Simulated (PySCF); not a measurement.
## A series of single points on KI

System: KI (Fm-3m, 2 atoms in the cell).
Method: Kohn-Sham DFT of a periodic cell in Gaussian orbitals, LDA, DZVP-MOLOPT-SR/GTH-PBE, no spin polarisation (PySCF 2.14.0).

The 7 runs differ only in the geometry, by an even scaling of the cell at fixed fractional positions. The structure derives from an entry of the Crystallography Open Database.

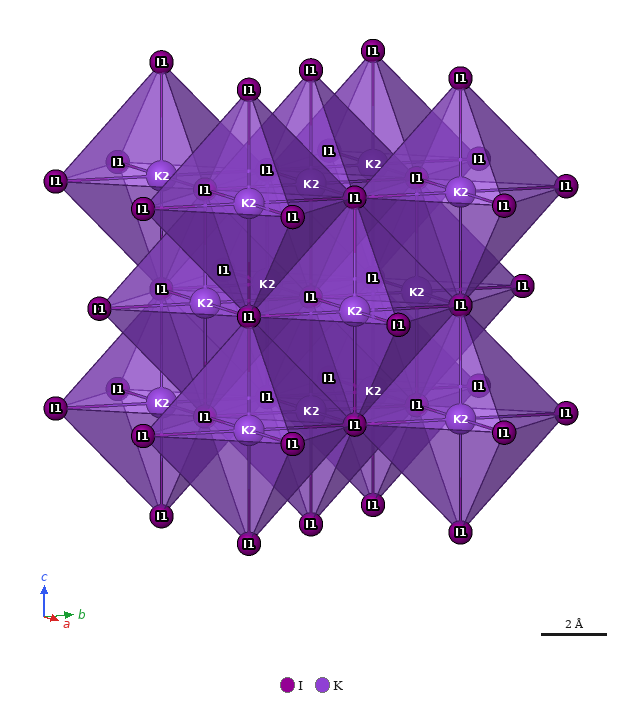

Figure 1. The structure of run 4 (polyhedral view of the cell 4 times as large as that of the calculation, set on its symmetry axes, seen slightly off an axis; polyhedra are completed across the faces of the cell; atoms are numbered from 1 in the order of the input). An atom can appear more than once, as a periodic image.

**Input of run 4**
```python
import json
import numpy as np
from pyscf.pbc import gto, scf, dft, df
from pyscf.pbc.tools import pyscf_ase
from ase.spacegroup import crystal

atoms = crystal(['I', 'K'], [[0.5, 0.0, 0.0], [0.0, 0.0, 0.0]],
                spacegroup=225, setting=1, cellpar=[7.06555, 7.06555, 7.06555, 90.0, 90.0, 90.0], primitive_cell=True)  # Fm-3m: I 4b, K 4a
cell = pyscf_ase.cell_from_ase(atoms)
cell.basis = {'I': 'DZVP-MOLOPT-SR-GTH-q7', 'K': 'DZVP-MOLOPT-SR-GTH-q9'}
cell.pseudo = {'I': 'GTH-PBE-q7', 'K': 'GTH-PBE-q9'}
cell.ke_cutoff = 86  # hartree
cell.exp_to_discard = 0.02
cell.precision = 1e-08
cell.space_group_symmetry = True
cell.symmorphic = False
cell.max_memory = 5880  # MB
cell.verbose = 4
cell.build()

res = {}
kpts = cell.make_kpts([3, 3, 3], space_group_symmetry=True, time_reversal_symmetry=True)
cell.space_group_symmetry = False  # the mesh holds the operations; no search on the supercells of the integral code
mf = dft.KRKS(cell, kpts, xc='LDA_X,LDA_C_PW')
mf = mf.multigrid_numint()
mf = mf.smearing(sigma=0.00183747, method='fermi')  # hartree
mf.conv_tol = 1e-07
mf.max_cycle = 60

atoms.calc = pyscf_ase.PySCF(method=mf)
print('ASE energy = %.8f eV' % atoms.get_potential_energy())
mf = atoms.calc.method_scan
res.update(converged=bool(mf.converged), e_tot=mf.e_tot, nelec=cell.nelectron, nao=cell.nao, mesh=list(map(int, cell.mesh)), a=cell.lattice_vectors().tolist(), coords=cell.atom_coords().tolist(),
           mo_energy=[np.real(x).tolist() for x in mf.mo_energy], mo_occ=[np.real(x).tolist() for x in mf.mo_occ])
res.update(e_free=mf.e_free, e_zero=mf.e_zero)
res.update(kpts=kpts.kpts_scaled_ibz.tolist(), weights=kpts.weights_ibz.tolist())
res['parts'] = {k: float(np.real(v)) for k, v in mf.scf_summary.items() if np.isscalar(v)}
json.dump(res, open('results.json', 'w'))
if not mf.converged:
    raise SystemExit('SCF not converged')

print('levels (eV)')
for i, kp in enumerate(res['kpts'][:40]):
    print('k %7.4f %7.4f %7.4f  ' % tuple(kp), ' '.join('%.3f' % (x * 27.211386) for x in res['mo_energy'][i][:13]))

mf = mf.to_khf()  # unfold to the whole mesh
kpts = mf.kpts
# Mulliken populations
dm, s = np.asarray(mf.make_rdm1()), np.asarray(mf.get_ovlp())
sites = cell.aoslice_by_atom()[:, 2:]
tot = np.einsum('kij,kji->i', dm, s).real / len(kpts)
res['mulliken'] = [cell.atom_charge(i) - tot[a0:a1].sum() for i, (a0, a1) in enumerate(sites)]
print('Mulliken charges', np.round(res['mulliken'], 5))
res['done'] = True
json.dump(res, open('results.json', 'w'))
```

Command:
```bash
OMP_NUM_THREADS=4 python -u run.py > log
```

Lattice vectors (Å) and fractional positions of run 4:
```
   0.000000    3.532775    3.532775
   3.532775    0.000000    3.532775
   3.532775    3.532775    0.000000
I   0.500000  0.500000  0.500000
K   0.000000  0.000000  0.000000
```

Run 6 has the same physical settings and fractional positions; its lattice vectors (Å) are:
```
   0.000000    3.579264    3.579264
   3.579264    0.000000    3.579264
   3.579264    3.579264    0.000000
```

**Results, with one run withheld**

```tsv
run	volume per atom (Å³)	free energy per atom, from the lowest run given (meV)	gap on the mesh (eV)
1	41.445	0.00	3.66
2	42.327	1.91	3.61
3	43.209	5.31	3.56
4	44.091	10.04	3.51
5	44.973	15.93	3.46
6	45.854	?	?
7	46.736	30.64	3.38
```

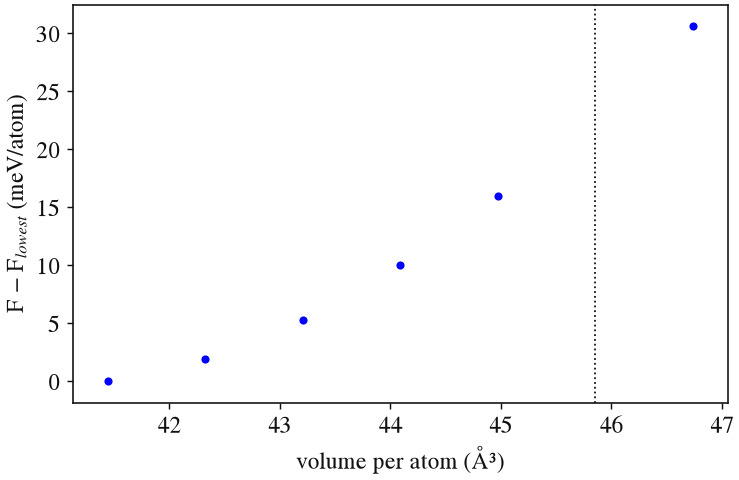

Figure 2. Free energy per atom of the runs given; the dotted line marks run 6.

Fit the runs given and predict run 6.

A cubic polynomial in V^(−2/3) (the Birch–Murnaghan form), fitted to the 6 runs given, misses them by under 0.01 meV per atom. With x = V^(−2/3) − 0.08055 Å⁻², it reads F = 8.0238 − 4490.3 x + 5.9042e+05 x² + 3.3144e+06 x³ (meV per atom). At run 6 it gives 22.83 meV per atom, and the run itself gives 22.84. The fit has no minimum inside this range. The gap on the mesh goes, without turning, from 3.66 eV in run 1 to 3.38 eV in run 7; run 6 has 3.42 eV. These are gaps of this functional on this mesh, which can miss the band edges; they aren't the measured gap.

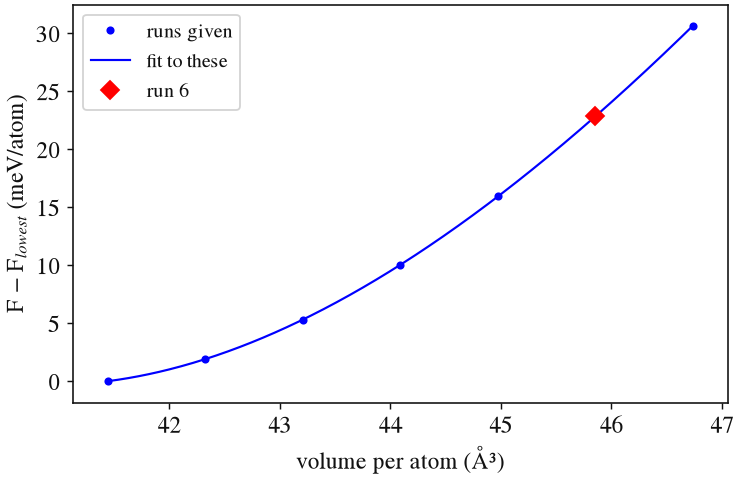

Figure 3. The fit and the withheld run.

**Output, shortened to warnings, some set-up lines, iterations and results (run 6)**
```
k-points in IBZ                         weights
k-points in IBZ                         weights
k-points in IBZ                         weights
[...]
cycle= 1 E= -39.7008428243339  delta_E= -0.0571  |g|= 0.0889  |ddm|= 7.25
cycle= 2 E= -39.7008836198518  delta_E= -4.08e-05  |g|= 0.0836  |ddm|= 0.586
cycle= 3 E= -39.7010959188897  delta_E= -0.000212  |g|= 0.00255  |ddm|= 0.274
cycle= 4 E= -39.7010962080292  delta_E= -2.89e-07  |g|= 0.000401  |ddm|= 0.0125
cycle= 5 E= -39.701096214077  delta_E= -6.05e-09  |g|= 1.28e-05  |ddm|= 0.00269
    sigma = 0.00183747  Optimized mu = 0.103833611354  entropy = 1.78700625555e-14
nelec by numeric integration = 15.999999999995943
    Total E(T) = -39.7010962140775  Free energy = -39.7010962140775  E0 = -39.7010962140775
Extra cycle  E= -39.7010962140775  delta_E= -5.83e-13  |g|= 1.08e-05  |ddm|= 7.4e-05
converged SCF energy = -39.7010962140775
ASE energy = -1080.32185450 eV
levels (eV)
k  0.0000  0.0000  0.0000   -27.675 -10.974 -10.974 -10.974 -9.326 1.048 1.048 1.048 4.465 7.856 7.856 7.856 8.346
k -0.0000 -0.0000  0.3333   -27.674 -11.071 -10.977 -10.977 -9.137 -0.037 0.785 0.785 6.048 7.930 8.733 8.733 9.434
k -0.0000 -0.0000  0.6667   -27.674 -11.071 -10.977 -10.977 -9.137 -0.037 0.785 0.785 6.048 7.930 8.733 8.733 9.434
k  0.0000  0.3333 -0.0000   -27.674 -11.071 -10.977 -10.977 -9.137 -0.037 0.785 0.785 6.048 7.930 8.733 8.733 9.434
k  0.0000  0.3333  0.3333   -27.674 -11.027 -10.987 -10.987 -9.187 0.078 0.751 0.751 6.264 6.388 8.874 8.928 9.844
k  0.0000  0.3333  0.6667   -27.673 -11.046 -11.004 -10.983 -9.123 0.111 0.275 0.663 7.044 7.688 8.125 9.094 9.704
k  0.0000  0.6667 -0.0000   -27.674 -11.071 -10.977 -10.977 -9.137 -0.037 0.785 0.785 6.048 7.930 8.733 8.733 9.434
k  0.0000  0.6667  0.3333   -27.673 -11.046 -11.004 -10.983 -9.123 0.111 0.275 0.663 7.044 7.688 8.125 9.094 9.704
k  0.0000  0.6667  0.6667   -27.674 -11.027 -10.987 -10.987 -9.187 0.078 0.751 0.751 6.264 6.388 8.874 8.928 9.844
k  0.3333  0.0000  0.0000   -27.674 -11.071 -10.977 -10.977 -9.137 -0.037 0.785 0.785 6.048 7.930 8.733 8.733 9.434
k  0.3333  0.0000  0.3333   -27.674 -11.027 -10.987 -10.987 -9.187 0.078 0.751 0.751 6.264 6.388 8.874 8.928 9.844
k  0.3333  0.0000  0.6667   -27.673 -11.046 -11.004 -10.983 -9.123 0.111 0.275 0.663 7.044 7.688 8.125 9.094 9.704
k  0.3333  0.3333  0.0000   -27.674 -11.027 -10.987 -10.987 -9.187 0.078 0.751 0.751 6.264 6.388 8.874 8.928 9.844
k  0.3333  0.3333  0.3333   -27.674 -11.071 -10.977 -10.977 -9.137 -0.037 0.785 0.785 6.048 7.930 8.733 8.733 9.434
k  0.3333  0.3333  0.6667   -27.673 -11.046 -11.004 -10.983 -9.123 0.111 0.275 0.663 7.044 7.688 8.125 9.094 9.704
k  0.3333  0.6667  0.0000   -27.673 -11.046 -11.004 -10.983 -9.123 0.111 0.275 0.663 7.044 7.688 8.125 9.094 9.704
k  0.3333  0.6667  0.3333   -27.673 -11.046 -11.004 -10.983 -9.123 0.111 0.275 0.663 7.044 7.688 8.125 9.094 9.704
k  0.3333  0.6667  0.6667   -27.673 -11.046 -11.004 -10.983 -9.123 0.111 0.275 0.663 7.044 7.688 8.125 9.094 9.704
k  0.6667  0.0000  0.0000   -27.674 -11.071 -10.977 -10.977 -9.137 -0.037 0.785 0.785 6.048 7.930 8.733 8.733 9.434
k  0.6667  0.0000  0.3333   -27.673 -11.046 -11.004 -10.983 -9.123 0.111 0.275 0.663 7.044 7.688 8.125 9.094 9.704
[...]
```

Cost: 7 timed runs behind this (inputs of 2 atoms) took 2.3 to 2.7 min of wall time each (median 2.5 min), on 4 threads of Arm Neoverse V2. The hosts were shared with other jobs.
